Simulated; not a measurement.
# BaTiO3 (slab): what the fields show

The calculation's input:

```
crystal:
  lattice:
    - [3.9557416974, 0.0, 0.0]
    - [0.0, 5.6565311112, 0.0]
    - [0.0, 0.0, 24.8965564346]
  atoms:
    - { symbol: O, position: [0.5, 0.7373230455, 0.3012464804] }
    - { symbol: O, position: [0.5, 0.2318729829, 0.3024579206] }
    - { symbol: Ti, position: [0.5, 0.999304166, 0.3541533315] }
    - { symbol: Ba, position: [0.0, 0.4915540075, 0.3558760372] }
    - { symbol: O, position: [0.0, 0.9818492994, 0.3580332003] }
    - { symbol: O, position: [0.5, 0.2263755533, 0.4148199202] }
    - { symbol: O, position: [0.5, 0.7209254907, 0.4160313604] }
    - { symbol: Ti, position: [0.5, 0.4883566738, 0.4677267712] }
    - { symbol: Ba, position: [0.0, 0.9806065153, 0.4694494769] }
    - { symbol: O, position: [0.0, 0.4709018071, 0.4716066401] }
    - { symbol: O, position: [0.5, 0.715428061, 0.5283933599] }
    - { symbol: O, position: [0.5, 0.2099779984, 0.5296048002] }
    - { symbol: Ti, position: [0.5, 0.9774091816, 0.581300211] }
    - { symbol: Ba, position: [0.0, 0.4696590231, 0.5830229167] }
    - { symbol: O, position: [0.0, 0.9599543149, 0.5851800798] }
    - { symbol: O, position: [0.5, 0.2044805688, 0.6419667997] }
    - { symbol: O, position: [0.5, 0.6990305062, 0.64317824] }
    - { symbol: Ti, position: [0.5, 0.4664616893, 0.6948736508] }
    - { symbol: Ba, position: [0.0, 0.9587115308, 0.6965963565] }
    - { symbol: O, position: [0.0, 0.4490068227, 0.6987535196] }
basis:
  ecutwfc: 420
kpoints:
  mp_grid: { grid: [7, 5, 1] }
hamiltonian:
  xc: pbesol
scf:
  occupations: { method: gaussian, width: 0.05 }
output:
  forces: true
  eigenvalues: true
  write_density: true
  write_potential: true
  elf: true
  volumetric_format: npy
relax:
  adjacent_minimum: "off"
  f_tol: 0.02
  max_steps: 60
efield:
  axis: 3
  dipole_correction: true
  ramp_width: 0.04
```

Command:

```sh
dft run input.yaml --threads 2 --pin off --max-ram 5120MiB --backend cpu --events-out ev --progress --plain --runs-dir out
```

The fields are those of the run's last geometry, not of the input's.

Computed without spin polarisation.

Level of theory: DFT PBEsol, scalar-relativistic, plane waves, PAW.

The density is the valence pseudo-density of a PAW calculation; it isn't the true density close to the nuclei.

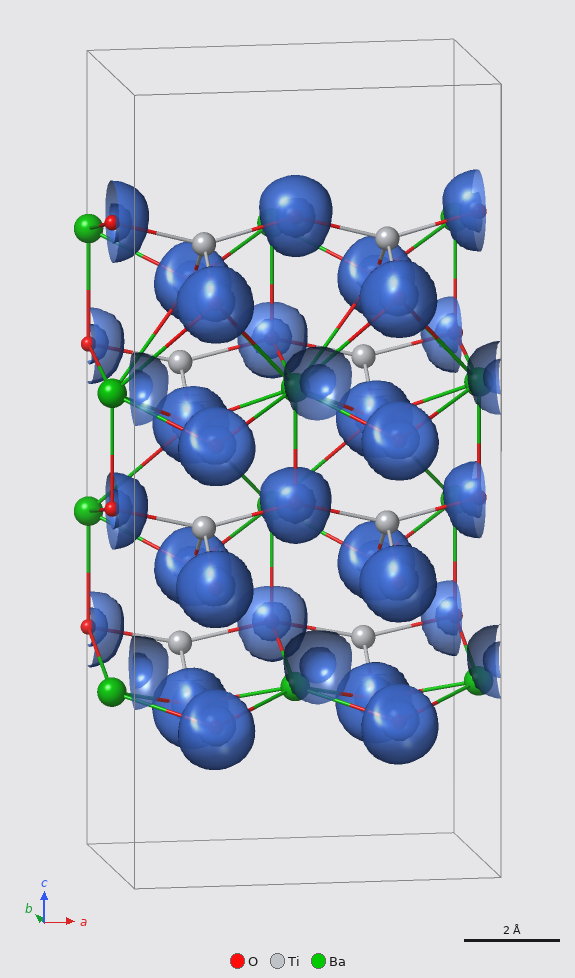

Figure 1. Isosurface of the ELF at 0.75 (blue), seen slightly off an axis. Only the valence region is drawn (cores and ρ < 0.01 e/Å³ removed). Sticks mark near contacts.

> Where are the electrons localised?

At this value the surface marks out twelve regions wrapped around O (the valence shell of each), counted in one cell of 20 atoms. Counts are for one cell; the picture repeats the cell along the surface. Along the contacts the grid gives the following. Ti–O (1.75 Å): the ELF peaks at about 0.80 in the valence shell of O, 0.5 Å from its nucleus, and is about 0.30 at the midpoint (no shared electron pair shows on this line). Ba–O (2.49 Å): the ELF is about 0.25 at the midpoint (no shared electron pair shows on this line).

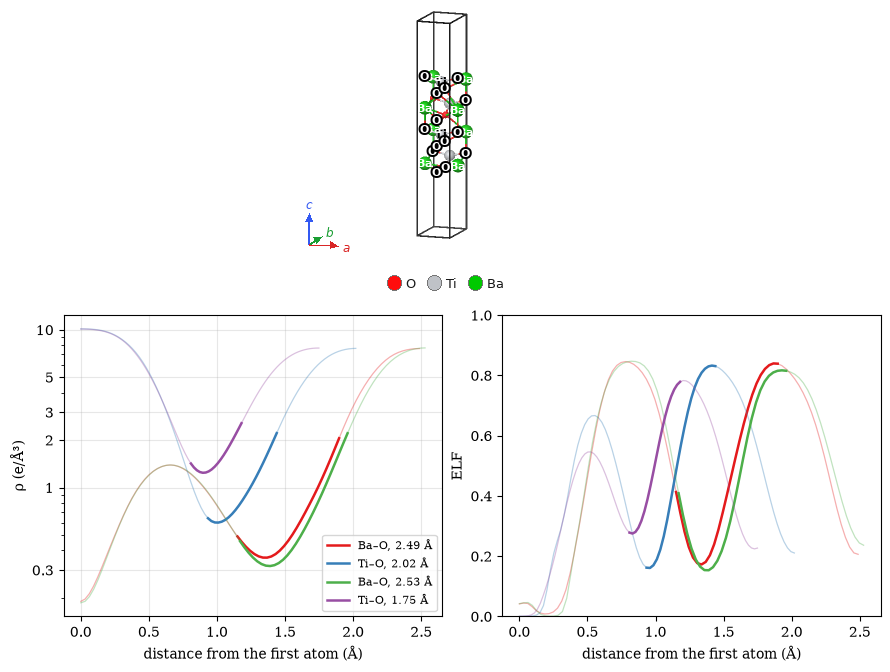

Figure 2. Valence electron density and electron localisation function along straight lines between neighbouring atoms. Thin, pale parts lie inside the atomic spheres. The structure is drawn too.

> Compare the contacts.

Ba–O (2.49 Å): ρ is about 0.4 e/Å³ halfway; the ELF is about 0.25 at the midpoint (no shared electron pair shows on this line).
Ti–O (2.02 Å): ρ is about 0.6 e/Å³ halfway; the ELF peaks at about 0.85 in the valence shell of O, 0.6 Å from its nucleus, and is about 0.20 at the midpoint; no shared electron pair shows on this line.
Ba–O (2.53 Å): ρ is about 0.36 e/Å³ halfway, with its minimum of 0.32 e/Å³ about 1.4 Å from Ba; the ELF is about 0.25 at the midpoint; no shared electron pair shows on this line.
Ti–O (1.75 Å): ρ is about 1.3 e/Å³ halfway; the ELF peaks at about 0.80 in the valence shell of O, 0.5 Å from its nucleus, and is about 0.30 at the midpoint: no shared electron pair shows on this line.

> Does the calculation give a band gap?

It has no gap at the Fermi level at this level of theory.

Timing: the PBEsol relaxation behind this (20 atoms in its input) needed 21 min on 2 threads of Intel Xeon Platinum 8259CL (Skylake/Cascade Lake), with a peak memory of 1.4 GiB. The host was shared with other jobs. The program was a development build.
